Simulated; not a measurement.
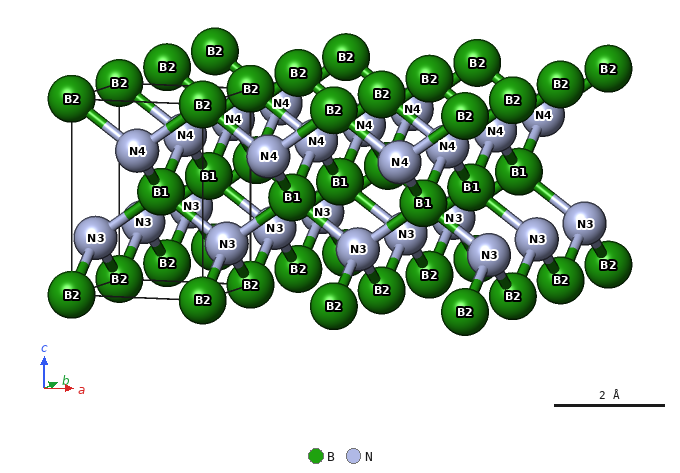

The structure as given in the input (ball-and-stick view of the cell of the calculation, repeated 3 × 3 × 1, seen slightly off an axis; atoms are numbered from 1 in the order of the input). Near neighbours in the crystal (not all of them lie inside the picture): B has 4 N at 1.56 Å; N has 4 B at 1.56 Å.

# BN: a failed or faulty run and its cure

System: BN (F-43m, 4 atoms in the cell).
Method of run 1: DFT, r2SCAN, plane waves, PAW, Ueff = 30 eV on B f.

The structure derives from a Materials Project entry. Text and figures count atoms from 1; the logs count them from 0 in places.

## Input, run 1
```yaml
crystal:
  lattice:
    - [0.0, -1.8048137555, -1.8048137555]
    - [0.0, 1.8048137555, -1.8048137555]
    - [3.6096275109, 0.0, 0.0]
  atoms:
    - { symbol: B, position: [0.5, 0.5, 0.5] }
    - { symbol: B, position: [0.0, 0.0, 0.0] }
    - { symbol: "N", position: [0.0, 0.5, 0.25] }
    - { symbol: "N", position: [0.5, 0.0, 0.75] }
basis:
  ecutwfc: 500
kpoints:
  mp_grid: { grid: [8, 8, 6] }
hamiltonian:
  xc: r2scan
  hubbard: { sites: [{ species: B, l: f, u_eff: 30.0 }] }
scf:
  occupations: { method: gaussian, width: 0.05 }
  max_iter: 60
output:
  forces: true
  eigenvalues: true
  stress: true
```

Command:
```bash
dft run input.yaml --threads 1 --pin off --max-ram 2560MiB --backend cpu --events-out ev --progress --plain --runs-dir out
```

Hardware: 1 thread of Arm Neoverse V1, 24 GiB of memory available, shared host.

## Output (run 1)
```
Error: inconsistent input (hamiltonian.hubbard.sites[].l, hamiltonian.hubbard.sites[].shell): the file of B doesn't list 4f, and it can't be added: PBE doesn't bind the shell 4f of the free atom, whose level lies at +1.10 eV. Type an atom or ion with it (hamiltonian.pseudopotentials.projection_atoms), take another file or name another shell
```

Question: Diagnose this run and give a change of the input that cures it.

Answer: The input was spoiled on purpose: a U on a shell that isn't there (`hamiltonian.hubbard`). The program refused the input: “inconsistent input (hamiltonian.hubbard.sites[].l, hamiltonian.hubbard.sites[].shell): the file of B doesn't list 4f, and it can't be added: PBE doesn't bind the shell 4f of the free atom, whose level lies at +1.10 eV …”

A run of the same system that converges differs from this input as follows (lines with − go, lines with + come):
```diff
-  hubbard: { sites: [{ species: B, l: f, u_eff: 30.0 }] }
-  max_iter: 60
```

## Output, shortened to warnings, some set-up lines, iterations and results (run 2)
```
Basis set: ecut = 500 eV, 609 PW (Γ), exchange–correlation on 80×80×108 points (64 copies of the dense FFT grid, shifted against one another)
Symmetry: 16 space group operations
k-points: 60 of 384 (time reversal used)
Initial density: superposition of atomic densities (neutral atoms: chi_scale 0, normalization atom), corrected by the library's trained network
[...]
SCF iter   1: F=—  HF=-1087.828396 eV  |F-HF|=—  |Δ(HF+E_count)|=         —  Δρ=1.17e-2  dr2=2.46e-2  dr2_τ=6.58e-1  ethr=1.77e-3  ⟨swp⟩=5.7  Hψ=4247  notcnv=0
SCF iter   2: F=—  HF=-1088.012535 eV  |F-HF|=—  |Δ(HF+E_count)|=   1.84e-1  Δρ=6.55e-3  dr2=3.71e-3  dr2_τ=4.63e-4  ethr=1.53e-4  ⟨swp⟩=2.2  Hψ=1936  notcnv=0
SCF iter   3: F=—  HF=-1088.013039 eV  |F-HF|=—  |Δ(HF+E_count)|=   5.05e-4  Δρ=1.61e-3  dr2=2.20e-4  dr2_τ=5.66e-5  ethr=2.32e-5  ⟨swp⟩=2.0  Hψ=1057  notcnv=0
SCF iter   4: F=—  HF=-1088.013070 eV  |F-HF|=—  |Δ(HF+E_count)|=   3.07e-5  Δρ=1.53e-4  dr2=2.62e-6  dr2_τ=2.82e-7  ethr=1.37e-6  ⟨swp⟩=2.0  Hψ=1200  notcnv=0
SCF iter   5: F=—  HF=-1088.013070 eV  |F-HF|=—  |Δ(HF+E_count)|=   4.36e-7  Δρ=5.49e-5  dr2=5.79e-7  dr2_τ=2.50e-8  ethr=1.63e-8  ⟨swp⟩=2.0  Hψ=1162  notcnv=0
SCF iter   6: F=-1088.013070 eV  HF=-1088.013070 eV  |F-HF|=7.50e-12  |Δ(HF+E_count)|=   1.47e-8  Δρ=7.31e-6  dr2=6.62e-9  dr2_τ=4.49e-10  ethr=6.25e-10  ⟨swp⟩=3.0  Hψ=2910  …
SCF 1 converged in 6 iterations: F = -1088.013070 eV  dr2 = 6.62e-9
SCF converged after 6 iterations
Free energy (F): -1088.013070 eV
Harris-Foulkes:  -1088.013070 eV  (|F-HF|=7.50e-12)
Internal energy: -1088.013070 eV  (E = F + TS)
E sigma→0 (E₀):  -1088.013070 eV
Fermi energy:    13.582338 eV
--- Per-component energies (eV) ---
  E_band       = 44.662760
  E_kinetic    = 372.343343
  E_local      = -349.542002  (includes V_loc(G=0)·N_el)
  E_nonlocal   = 111.774220
  E_hartree    = 99.042734
  E_xc         = -184.734658
  E_vxc        = -255.683735  (∫ρ·V_xc dr)
  E_paw        = -418.964606  (= ΣΔE_a)
  E_vpaw       = -46.314369  (= ΣTr[D̂ρ^β])
  E_aug_tail   = 0.000035  (compensation charges beyond the density's cutoff)
  E_vtau       = 14.001133  (kinetic-family band-sum trace: ∫τ·v_τ [+ j·A + Jᵃ·Aᵃ] dr)
  E_ewald      = -717.836123
  E_core_change = -0.096013  (= ΣΔE_core)
  E_smearing   = -0.000000  (= −TS)
  E_closure    = -0.000000  (closes the sum)
  Σ components = -1088.013070   (vs F -1088.013070, Δ=0.00e0)
--- Forces (eV/Å), atoms counted from 1 ---
  atom   1  B      0.00000000    -0.00000000    -0.00000000
  atom   2  B     -0.00000000    -0.00000000    -0.00000000
  atom   3  N      0.00000000     0.00000000     0.00000000
  atom   4  N      0.00000000    -0.00000000     0.00000000
  max |Σ_I F_I| component: 2.08e-16 eV/Å
--- Stress (GPa, compression-positive) ---
        0.027829       0.000000       0.000000
        0.000000       0.038999       0.000000
       -0.000000      -0.000000       0.038999
  P = ⅓ Tr σ = 0.0353 GPa (0.353 kbar)
```

## The two runs side by side

```tsv
quantity	run 1	run 2
outcome	refused	converged
free energy per atom (eV)	–	−272.0033
gap on the mesh (eV)	–	5.00
pressure (GPa)	–	0.04
volume per atom (Å³)	–	5.88
largest force (eV/Å)	–	0.000
SCF iterations	–	6
irreducible k-points	–	60
plane waves at Γ	–	609
```
